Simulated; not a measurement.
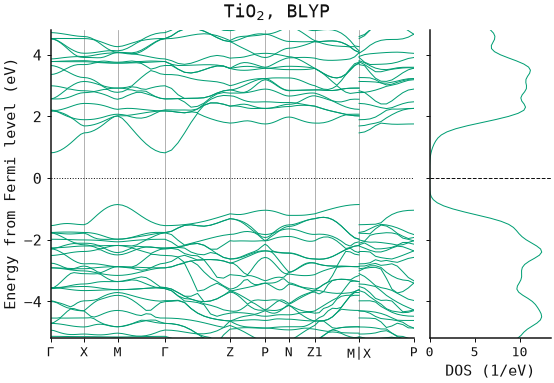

Band structure and density of states. Energies are counted from the Fermi level. The DOS curve is built from the levels of the k mesh with Gaussians 0.55 eV wide, which also blur the band edges; ripples of that width can come from the mesh.

Q: What lattice type does the k path imply?

A: A body-centred tetragonal lattice: the path Γ–X–M–Γ–Z–P–N–Z1–M|X–P runs through the special points of its Brillouin zone.

This input was run:

```yaml
crystal:
  lattice:
    - [-4.3507577183, 4.3507577183, 1.8875555959]
    - [4.3507577183, -4.3507577183, 1.8875555959]
    - [4.3507577183, 4.3507577183, -1.8875555959]
  atoms:
    - { symbol: Ti, position: [0.292281705, 0.997144755, 0.28942646] }
    - { symbol: Ti, position: [0.002855245, 0.292281705, 0.29513695] }
    - { symbol: Ti, position: [0.997144755, 0.707718295, 0.70486305] }
    - { symbol: Ti, position: [0.707718295, 0.002855245, 0.71057354] }
    - { symbol: O, position: [0.498863825, 0.849215285, 0.34807911] }
    - { symbol: O, position: [0.16166202, 0.1596026, 0.32126462] }
    - { symbol: O, position: [0.150784715, 0.498863825, 0.64964854] }
    - { symbol: O, position: [0.1596026, 0.83833798, 0.99794058] }
    - { symbol: O, position: [0.8403974, 0.16166202, 0.00205942] }
    - { symbol: O, position: [0.849215285, 0.501136175, 0.35035146] }
    - { symbol: O, position: [0.83833798, 0.8403974, 0.67873538] }
    - { symbol: O, position: [0.501136175, 0.150784715, 0.65192089] }
hamiltonian:
  xc: blyp
  pseudopotentials: { kind: paw }
kpoints:
  mp_grid: { grid: [8, 8, 8] }
  band_path:
    path:
      - [[0.0, 0.0, 0.0], [0.0, 0.0, 0.5], [-0.5, 0.5, 0.5], [0.0, 0.0, 0.0], [0.2970554265, 0.2970554265, -0.2970554265], [0.25, 0.25, 0.25], [0.0, 0.5, 0.0], [-0.2970554265, 0.7029445735, 0.2970554265], [-0.5, 0.5, 0.5]]
      - [[0.0, 0.0, 0.5], [0.25, 0.25, 0.25]]
    npoints: 10
scf:
  occupations: { method: fermi_dirac, width: 0.05 }
  n_extra_bands: 30
output:
  forces: true
  stress: true
  eigenvalues: true
  fatbands: false
  write_density: true
  write_potential: true
  elf: true
  volumetric_format: npy
```

System: TiO₂, space group I4/m (No. 87), 12 atoms in the primitive cell.

Method: BLYP, built-in PAW, no spin polarisation, no spin-orbit coupling, 8×8×8 k mesh, 420 eV cutoff.

Q: What does the band structure say about the gap?

A: A semiconductor. The gap along this path is 1.68 eV and indirect, from the valence-band top at M to the conduction-band bottom at Γ; the smallest direct gap is 2.36 eV, at Γ.

Q: How much do the top valence band and the lowest conduction band disperse along the path?

A: The top valence band spans 0.7 eV and the lowest conduction band 1.3 eV.

Q: How many bands meet at the valence-band top?

A: The top valence level at M is a single band, not degenerate (spin aside).

The PAW data sets were made with another functional. LDA, GGA and most meta-GGA functionals understate gaps. The cell is at 8 GPa in this functional. The usual form of TiO2 is rutile or anatase. In reduced coordinates of the cell that was run, X is (0, 0, 0.5), M is (−0.5, 0.5, 0.5), Z is (0.297, 0.297, −0.297), P is (0.25, 0.25, 0.25), N is (0, 0.5, 0) and Z1 is (−0.297, 0.703, 0.297).

A run of the BLYP band structure behind this (12 atoms in its input) took 28 s of wall time on 4 threads of Arm Neoverse V1, with a peak memory of 1.1 GiB. Command: `dft run input.yaml --threads 4 --pin off --max-ram 11264MiB --backend cpu --events-out ev --progress --plain --runs-dir out`. The host was shared with other jobs. The program was a development build.
